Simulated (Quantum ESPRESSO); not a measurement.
**Ru: 7 runs along one coordinate**

System: Ru (1 atom in the cell).
Method: Kohn-Sham DFT of a periodic cell, PBE, SSSP 1.3 efficiency PBE, no spin polarisation (Quantum ESPRESSO 7.5).

The 7 runs differ only in the geometry, by an even scaling of the cell at fixed fractional positions. The structure derives from an entry of the Crystallography Open Database.

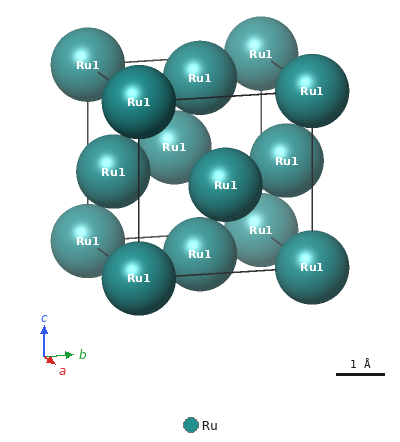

Figure 1. The structure of run 4 (spheres-only view of the cell 4 times as large as that of the calculation, set on its symmetry axes, seen slightly off an axis; atoms are numbered from 1 in the order of the input).

### Input of run 4
```
&CONTROL
  calculation = 'scf'
  prefix = 'pwscf'
  outdir = './tmp'
  pseudo_dir = './pseudo'
  tprnfor = .true.
  tstress = .true.
  disk_io = 'nowf'
/
&SYSTEM
  ibrav = 0
  nat = 1
  ntyp = 1
  ecutwfc = 60
  nbnd = 14
  occupations = 'smearing'
  smearing = 'fd'
  degauss = 0.00367493
/
&ELECTRONS
  conv_thr = 2d-10
  electron_maxstep = 120
  mixing_beta = 0.5
/
ATOMIC_SPECIES
Ru   101.0700 Ru_ONCV_PBE-1.0.oncvpsp.upf
CELL_PARAMETERS angstrom
   0.0000000000    1.9150000000    1.9150000000
   1.9150000000    0.0000000000    1.9150000000
   1.9150000000    1.9150000000    0.0000000000
ATOMIC_POSITIONS crystal
Ru     0.0000000000    0.0000000000    0.0000000000
K_POINTS automatic
12 12 12 0 0 0
```

Command:
```bash
OMP_NUM_THREADS=1 pw.x -in pw.in > pw.out
```

Run 6 differs from it as follows:
```diff
-   0.0000000000    1.9150000000    1.9150000000
-   1.9150000000    0.0000000000    1.9150000000
-   1.9150000000    1.9150000000    0.0000000000
+   0.0000000000    1.9402002583    1.9402002583
+   1.9402002583    0.0000000000    1.9402002583
+   1.9402002583    1.9402002583    0.0000000000
```

### Results, with one run withheld

```tsv
run	volume per atom (Å³)	free energy per atom, from the lowest run given (meV)	pressure (GPa)
1	13.203	29.77	15.83
2	13.484	8.54	8.18
3	13.765	0.00	1.38
4	14.045	2.70	−4.67
5	14.326	15.42	−10.03
6	14.607	?	?
7	14.888	66.46	−19.01
```

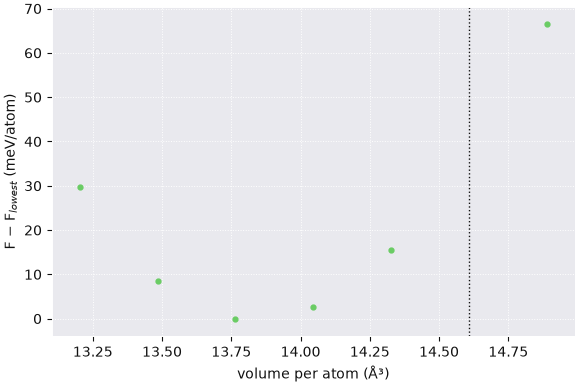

Figure 2. Free energy per atom of the runs given; the dotted line marks run 6.

Fit the runs given and predict run 6.

A cubic polynomial in V^(−2/3) (the Birch–Murnaghan form), fitted to the 6 runs given, misses them by at most 0.01 meV per atom. With x = V^(−2/3) − 0.17270 Å⁻², it reads F = 0.3735 − 1654.2 x + 9.8382e+05 x² + 2.5069e+06 x³ (meV per atom). At run 6 it gives 37.00 meV per atom, and the run itself gives 37.00. The slope of the fit gives a pressure −dF/dV of −14.64 GPa there, and the run prints −14.79 GPa. The two needn't agree exactly: the fit is approximate, and the printed stress carries an error of its own. The fit has its minimum at 13.833 Å³ per atom, where V d²F/dV² gives 307 GPa: the bulk modulus at this level, since symmetry fixes the shape and the positions.

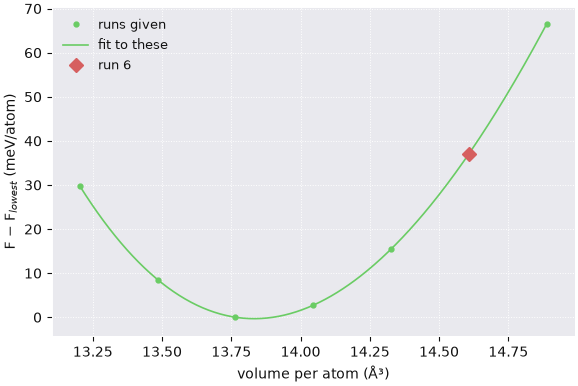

Figure 3. The fit and the withheld run.

### Some lines of the output (run 6)
```
[...]
     unit-cell volume          =      98.5749 (a.u.)^3
     number of k points=    72  Fermi-Dirac smearing, width (Ry)=  0.0037
     total energy              =    -188.52999989 Ry
     total energy              =    -188.53397330 Ry
     total energy              =    -188.53403059 Ry
     total energy              =    -188.53403180 Ry
     total energy              =    -188.53403206 Ry
     the Fermi energy is    21.8078 ev
!    total energy              =    -188.53403206 Ry
     The total energy is F=E-TS. E is the sum of the following terms:
     Computing stress (Cartesian axis) and pressure
          total   stress  (Ry/bohr**3)                   (kbar)     P=     -147.90
```

Cost: 7 timed runs behind this (PBE single point) took 4.3 to 4.8 s of wall time each (median 4.4 s), on one thread of Intel Xeon 6975P-C (Granite Rapids). The hosts were shared with other jobs, which can slow a run.
